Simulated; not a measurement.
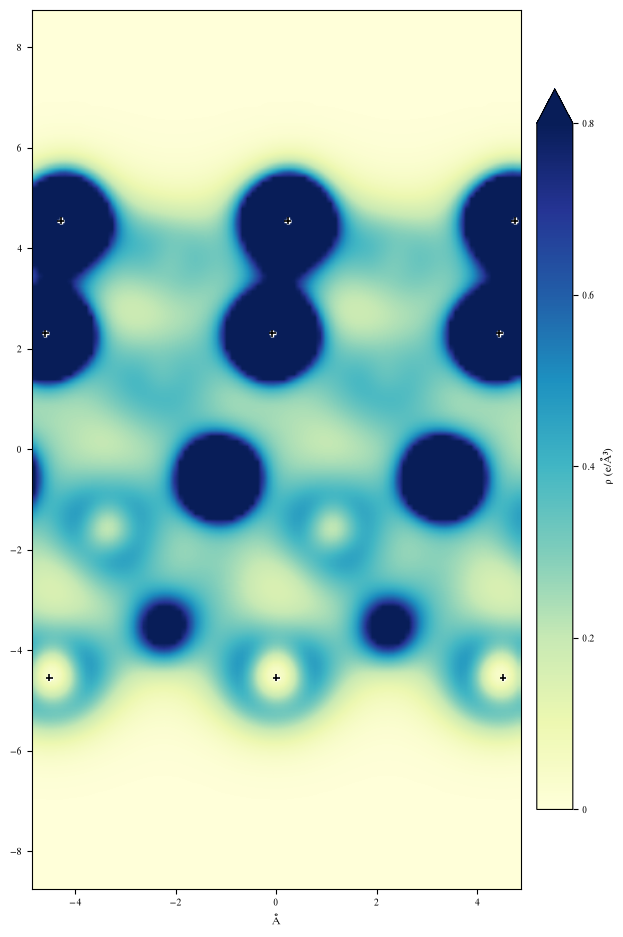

The valence electron density on a plane through atoms (crosses mark nuclei in the plane).

The calculation used DFT PBEsol, scalar-relativistic, plane waves, PAW.

Candidates:
A. Si6Mo3Ru (slab), a = 3.19 Å, b = 4.51 Å, c = 26.89 Å, α = 90.00°, β = 90.00°, γ = 110.69°. Relaxed with some atoms held in place (force components of up to 0.9 eV/Å remain on those); the program warned that a starting moment wasn't kept; spin-polarised, but the moments vanished.
B. NbP2, a = 8.82 Å, b = 3.24 Å, c = 7.49 Å, α = 90.00°, β = 118.94°, γ = 90.00°. Space group C2/m; a structure from a database of computed crystals, not necessarily the ambient phase.
C. Sn (slab), a = 3.41 Å, b = 3.41 Å, c = 23.86 Å, α = 90.00°, β = 90.00°, γ = 84.14°. 

Q: Which system is this?

A: Candidate A: Si6Mo3Ru on the (11̄0) plane of the calculation cell, a cut from vacuum to vacuum, which holds Si, Mo and Ru. Mo–Ru (2.26 Å): the density is about 0.93 e/Å³ at the midpoint.

Wall time of the runs: PBEsol cell relaxation (6 atoms), 90 s on one thread; PBEsol relaxation (2 runs, 4 to 10 atoms), 35 s to 7.8 min each on 2 to 4 threads. They ran on various AMD EPYC and Intel Xeon processors. Each time covers all that its run computed. The hosts were shared with other jobs. The program was a development build.
